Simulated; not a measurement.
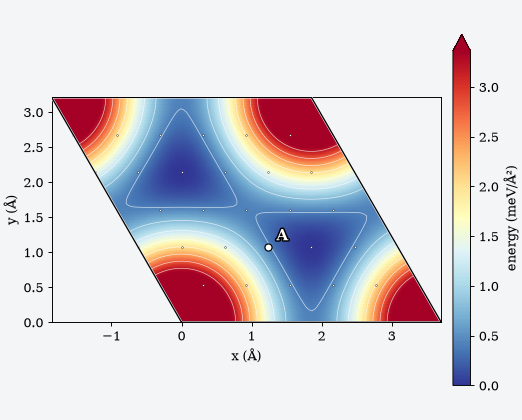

A bilayer of two PtSe₂ sheets (1T type), the upper one turned by 180 degrees about the normal (6 atoms in the cell). The upper layer of a bilayer is slid over the lower one; relaxed at each slide: nothing; the origin of the map has Se4 above Se3; the distance between the facing planes is held at 3.56 Å. Places are given modulo a cell vector. The map is drawn in real space over the plane of the slide. The scan uses a 6 × 6 grid; 7 points were computed and 29 follow by symmetry. Energies are in meV/Å², from the lowest grid point. At a held distance the lowest stacking need not be the one that binds best once the distance relaxes. All numbers below come from an electronic-structure code, DFT PBE+D3(BJ), scalar-relativistic, plane waves, PAW. Settings: cutoff 420 eV, k-mesh 9×9×1, gaussian smearing 0.05 eV, no spin polarisation.

In the figure: a smooth colour map with a few white contour lines, dots at the grid points, the outline of one cell of the plane, one colour for all values above the top of the scale, the point A. Between grid points the surface is interpolated.

**Is A at rest? If not, where is it pushed?**

A, at (3/6, 2/6) of the cell vectors, is not a stationary point. The computed force is 0.019 eV/Å in the plane, pointing up and right in the picture (components 0.016 and 0.010 eV/Å, for the cell of 11.90 Å², or 1.6 meV/Å² for each Å).

PAW datasets: the set soft_1.

Timing: the run behind this (6 atoms in its input) took 6.5 min of wall time on one thread of Arm Neoverse V2. Launch command: `dft run input.yaml --threads 1 --pin off --max-ram 3072MiB --backend cpu --events-out ev --progress --plain --runs-dir out`. The host was shared, and the program was a development build.
